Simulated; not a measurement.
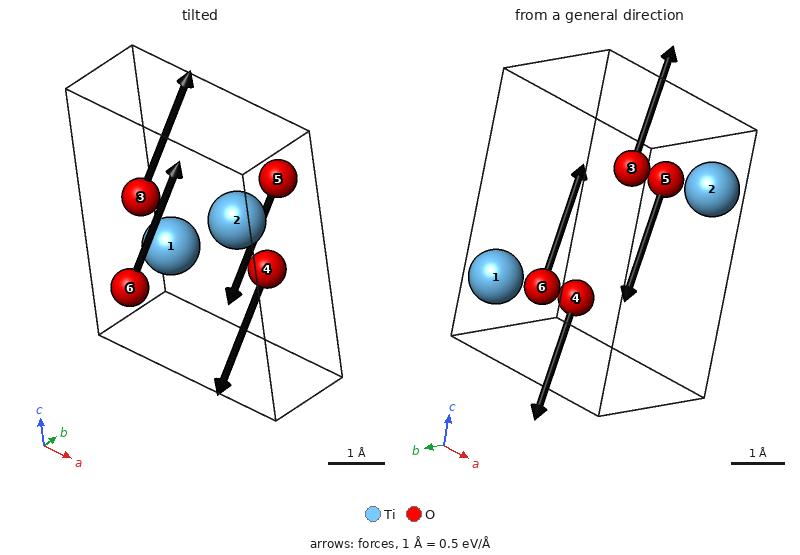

Spheres-only representation of a periodic structure, projected slightly off an axis and from a general direction. Atoms at the boundary of the simulation cell (the box) are drawn once for each face, edge or corner they touch. The arrows are the computed forces on the atoms.

System: TiO₂. Calculation details: DFT r2SCAN+U, scalar-relativistic, plane waves, PAW; a kinetic-energy cutoff of 500 eV, a 6×6×6 mesh of k-points, Gaussian smearing of 0.05 eV, U_eff = 4.00 eV on Ti d, no spin polarisation.

Judging by the arrows, is the geometry relaxed?

Answer. No. The atoms still feel forces of up to about 1.1 eV/Å, far above a usual threshold of 0.01 to 0.03 eV/Å.

Which atom is furthest from force balance?

Answer. All O atoms, about 1.1 eV/Å.

Source of the structure: a structure listed in the Materials Project. The cell was then strained or its atoms displaced on purpose. The program was used for an electronic-structure calculation on it.

Run time: the r2SCAN+U single point behind this (6 atoms in its input) needed 11 s (wall time) on 2 threads of Arm Neoverse V2, with a peak memory of 0.64 GiB. The host was shared, so the time is rough. The program was a development build.
